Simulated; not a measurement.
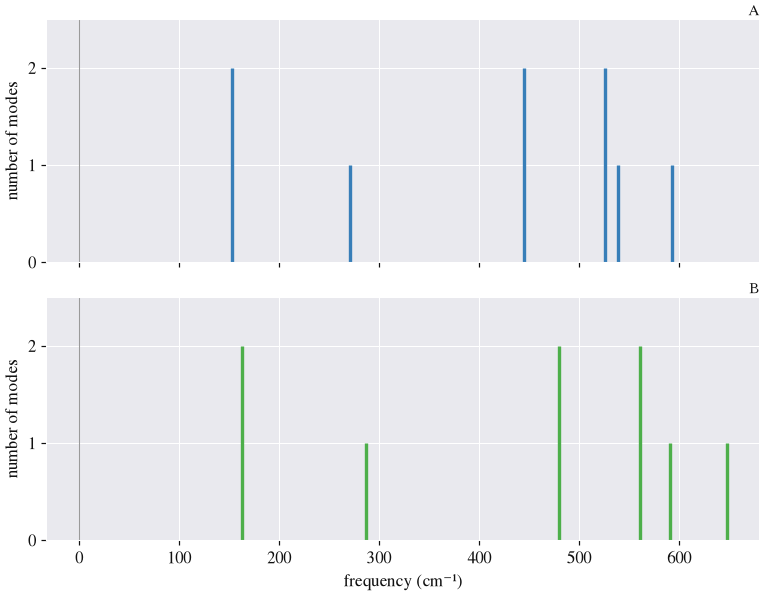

The figure compares two calculations of the zone-centre optical phonon frequencies (the three acoustic modes are left out). The first is for TaN, space group P6_3/mmc (No. 194).

Structure:
```yaml
crystal:
  lattice:
    - [2.82716, 0.00000, 0.00000]
    - [-1.41358, 2.44839, 0.00000]
    - [0.00000, 0.00000, 5.76523]
  atoms:
    - { symbol: Ta, position: [0.00000, 0.00000, 0.00000] }
    - { symbol: Ta, position: [0.00000, 0.00000, 0.50000] }
    - { symbol: N, position: [0.33333, 0.66667, 0.25000] }
    - { symbol: N, position: [0.66667, 0.33333, 0.75000] }
```

Computed with an electronic-structure code: harmonic phonon frequencies at the zone centre with atoms at rest in the given cell, without the long-range term of polar modes, the three translations left out, imaginary frequencies are negative; plane waves with PAW datasets, Γ-centred k mesh. Level: PBE, no spin polarisation.

- wave cutoff: 420 eV
- k mesh: 18×18×8
- occupations: Fermi–Dirac
- smearing width: 0.15 eV
- pressure: 35 GPa
- phonon method: linear response

In the second, the cell is expanded by 4.0 % in volume, to 10.38 Å³/atom, with shape and atoms relaxed (pressure 18 GPa against 35).

Q: Which of A and B is the second calculation, and what did the change do?

A: A. The highest mode falls from 648.1 to 592.8 cm⁻¹ (−8.5 %) and the lowest optical mode falls from 163.3 to 153.0 cm⁻¹ (−6.3 %). The shift of the highest mode amounts to a Grüneisen parameter of 2.28.

For both, limits of the calculation: metal sensitive to the k mesh.

Run times: of two timed runs behind this (PBE phonon), the shorter took 4.7 min of wall time and the longer 6 min, on one thread of Intel Xeon Platinum 8259CL (Skylake/Cascade Lake). Launch command: `dft run input.yaml --threads 1 --pin off --max-ram 3072MiB --backend cpu --events-out ev --progress --plain --runs-dir out`. The hosts were shared, so the times are rough. The program was a development build.
